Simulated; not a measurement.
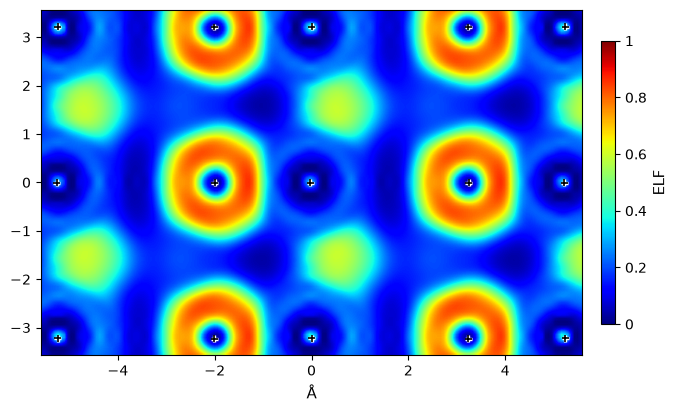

The electron localisation function on a plane through atoms (crosses mark nuclei in the plane).

All numbers below come from DFT PBE, scalar-relativistic, plane waves, PAW.

Candidates:
A. LaB₆, a = 4.15 Å, b = 4.15 Å, c = 4.15 Å, α = 90.00°, β = 90.00°, γ = 90.00°. Space group Pm-3m; computed without spin polarisation.
B. LaSb₂, a = 6.38 Å, b = 6.26 Å, c = 18.69 Å, α = 90.00°, β = 90.00°, γ = 90.00°. Space group Cmce; a cell that goes back to a database of computed crystals (as listed there, or changed since), not necessarily the ambient phase.
C. Ga₈N₇ (cell with a defect), a = 5.24 Å, b = 6.44 Å, c = 6.44 Å, α = 120.00°, β = 90.00°, γ = 90.00°. The program warned that a starting moment wasn't kept; spin-polarised.

Question: Which candidate gave the map?

Answer: Candidate C: Ga₈N₇ on the (001) plane of the calculation cell, which holds Ga and N. Ga–N (1.97 Å): the ELF peaks at about 0.85 in the valence shell of N, 0.7 Å from its nucleus, and is about 0.45 at the midpoint. Ga–N (2.01 Å): the ELF peaks at about 0.85 in the valence shell of N, 0.7 Å from its nucleus, and is about 0.45 at the midpoint.

Wall times: PBE cell relaxation (7 atoms), 19 s on one thread of Intel Xeon Platinum 8488C (Sapphire Rapids); PBE relaxation (15 atoms), 1.7 min on 2 threads of Arm Neoverse V1; PBE single point (12 atoms), 1.8 min on 8 threads of Intel Xeon at 2.7 GHz. The times give a sense of scale, and aren't a controlled comparison. The hosts were shared, and the program was a development build.
